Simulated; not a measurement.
# Calculations on Sb2Au

## 1. Relaxation

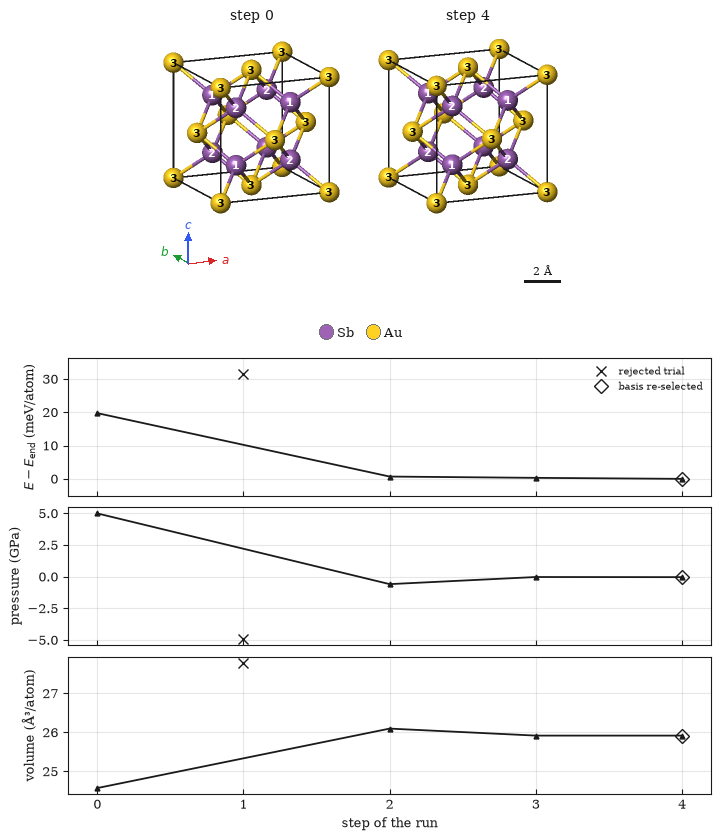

First and last geometry of a relaxation of crystalline Sb2Au (set up in Fm-3m), with the history of the run. A ball-and-stick model of the conventional cell (4 times the calculation's cell), seen slightly off an axis. Lengths and directions refer to the drawn axes.

Method: DFT PBEsol, scalar-relativistic, plane waves, PAW.

Input file:
```yaml
crystal:
  lattice:
    - [0.0, 3.328, 3.328]
    - [3.328, 0.0, 3.328]
    - [3.328, 3.328, 0.0]
  atoms:
    - { symbol: Sb, position: [0.25, 0.25, 0.25] }
    - { symbol: Sb, position: [0.75, 0.75, 0.75] }
    - { symbol: Au, position: [0.0, 0.0, 0.0] }
basis:
  ecutwfc: 420
kpoints:
  mp_grid: { grid: [12, 12, 12] }
hamiltonian:
  xc: pbesol
scf:
  occupations: { method: gaussian, width: 0.1 }
output:
  forces: true
  stress: true
  eigenvalues: true
relax:
  adjacent_minimum: "off"
  f_tol: 0.005
  max_steps: 80
  cell: { stress_tol: 0.05 }
```

Run as
```bash
dft run input.yaml --threads 1 --pin off --max-ram 2560MiB --backend cpu --events-out ev --progress --plain --runs-dir out
```

Q: Did the run converge, and what did it change?

A: It converged. The energy falls by 19.7 meV per atom in 2 accepted moves (4 points after the start). All forces vanish by symmetry, so only the cell relaxes. The pressure goes from 5.00 to −0.03 GPa. The line search rejected the trial step at point 1 of the run, counted from 0. The SCF was repeated once at an unchanged geometry on a basis and grid sized afresh for the cell, which shifted the energy by 0.3 meV per atom at most. No atom moves by more than 0.005 Å relative to the cell. Cell: a = b = c 6.656 → 6.775 Å (+1.8 %). Volume +5.5 %. Some distances before and after: Sb1–Au3 2.882 → 2.934 Å. The space group stays Fm-3m (No. 225).

| step | E − E(0), meV/atom | pressure, GPa | volume, Å³/atom | note |
| --- | --- | --- | --- | --- |
| 0 | 0.00 | 5.00 | 24.573 |  |
| 1 | 11.62 | -4.89 | 27.784 | rejected |
| 2 | -19.06 | -0.59 | 26.097 |  |
| 3 | -19.45 | -0.02 | 25.918 |  |
| 4 | -19.75 | -0.03 | 25.918 | same geometry, new basis |

## 2. Relaxation

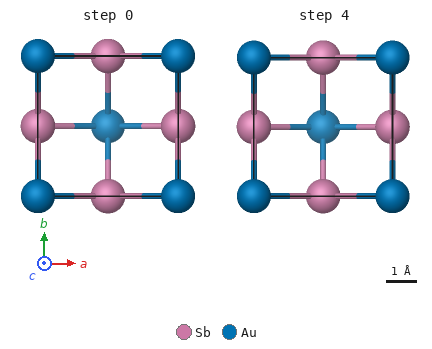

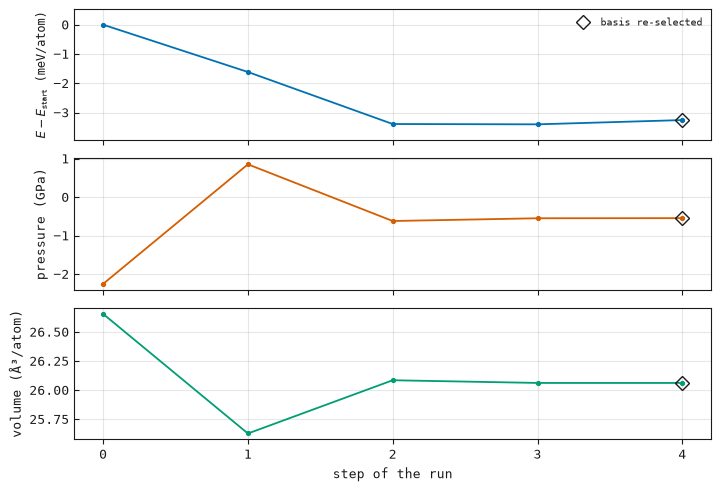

First and last geometry of a relaxation of crystalline Sb₂Au (set up in I4/mmm), with the history of the run. A ball-and-stick model of the cell of the calculation, seen along the c axis.

Case: uniaxial strain along c of +6.0 %; a, b and atoms relaxed.

Theory: DFT PBEsol, scalar-relativistic, plane waves, PAW.

Input file:
```yaml
crystal:
  lattice:
    - [3.3368165682, 3.3368165682, 0.0]
    - [-3.3368165682, 3.3368165682, 0.0]
    - [0.0, 0.0, 7.1817777914]
  atoms:
    - { symbol: Sb, position: [0.0, 0.5, 0.75] }
    - { symbol: Sb, position: [0.5, 0.0, 0.75] }
    - { symbol: Sb, position: [0.5, 0.0, 0.25] }
    - { symbol: Sb, position: [0.0, 0.5, 0.25] }
    - { symbol: Au, position: [0.0, 0.0, 0.0] }
    - { symbol: Au, position: [0.5, 0.5, 0.5] }
basis:
  ecutwfc: 420
kpoints:
  mp_grid: { grid: [8, 8, 6] }
hamiltonian:
  xc: pbesol
scf:
  occupations: { method: gaussian, width: 0.1 }
output:
  forces: true
  stress: true
  eigenvalues: true
relax:
  adjacent_minimum: "off"
  f_tol: 0.008
  max_steps: 40
  cell: { stress_tol: 0.015, fix: [c, angles] }
```

Run as
```bash
dft run input.yaml --threads 1 --pin off --max-ram 2560MiB --backend cpu --events-out ev --progress --plain --runs-dir out
```

What do the curves and the structures tell?

It converged. No atom moves by more than 0.005 Å relative to the cell. Cell: a = b 4.719 → 4.666 Å (−1.1 %), c unchanged at 7.182 Å. Volume −2.2 %. Among the contacts that change: Sb1–Au5 2.965 → 2.944 Å. Over 3 accepted moves (4 points after the start) the energy falls by 3.3 meV per atom. All forces vanish by symmetry, so only the cell relaxes. The pressure goes from −2.26 to −0.55 GPa. At 1 point the geometry stayed and the basis and grid were re-selected for the new cell (energy shift of 0.1 meV per atom at most each time).

| step | E − E(0), meV/atom | pressure, GPa | volume, Å³/atom | note |
| --- | --- | --- | --- | --- |
| 0 | 0.00 | -2.26 | 26.655 |  |
| 1 | -1.62 | 0.85 | 25.627 |  |
| 2 | -3.39 | -0.62 | 26.085 |  |
| 3 | -3.40 | -0.55 | 26.062 |  |
| 4 | -3.26 | -0.55 | 26.062 | same geometry, new basis |

## 3. Series

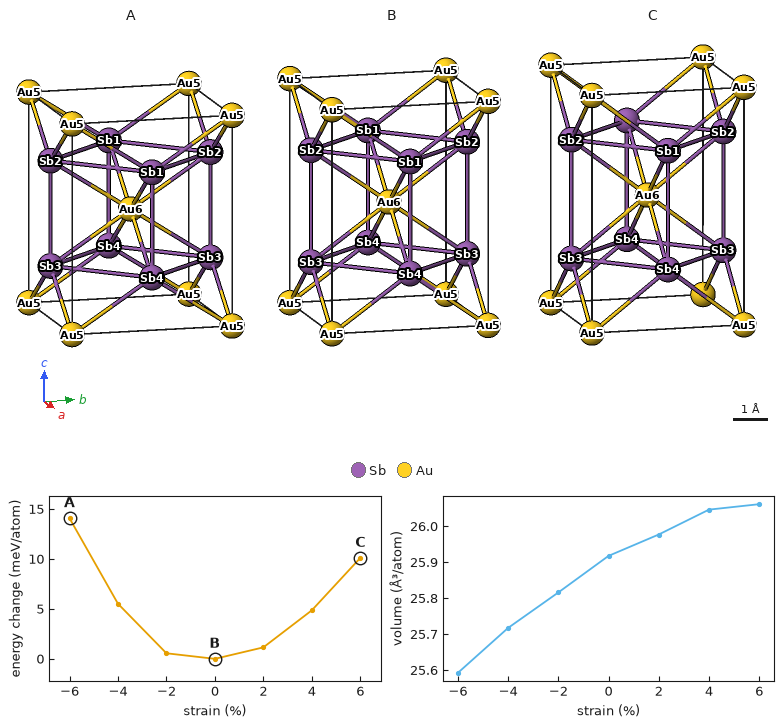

Members of a series of calculations on solid Sb$_{2}$Au (set up in Fm-3m), marked on the first curve. A ball-and-stick model of the cell of the calculation, seen slightly off an axis.

Level of theory: DFT PBEsol, scalar-relativistic, plane waves, PAW. Set-up: plane-wave cutoff 420 eV; k-point mesh 8 × 8 × 6; occupations gaussian; smearing width 0.1 eV; no spin polarisation.

### Which kind of strain is it, and how does the structure respond?

Uniaxial strain along c; a, b and atoms relaxed. A (strain −6.0 %): energy change 14.1 meV/atom, volume 25.59 Å³ per atom. B (strain 0.0 %): energy change 0.0 meV/atom, volume 25.92 Å³ per atom. C (strain 6.0 %): energy change 10.1 meV/atom, volume 26.06 Å³ per atom. The rest compares A with C. The drawn cell changes as follows: a = b 4.910 → 4.666 Å (−5.0 %), c 6.369 → 7.182 Å (+12.8 %); the volume changes by +1.8 %. Near-neighbour distances before and after: Sb–Sb 3.184 → 3.591 Å, Sb–Sb 3.472 → 3.299 Å, Au–Sb 2.926 → 2.944 Å.

Wall time of the runs, where recorded: PBEsol single point (6 atoms), 32 s on one thread of Arm Neoverse V1; PBEsol cell relaxation (7 runs, 3 to 6 atoms), 41 s to 2.5 min each on one thread of Arm Neoverse V2. Each time covers all that its run computed. The hosts were shared with other jobs. The program was a development build.
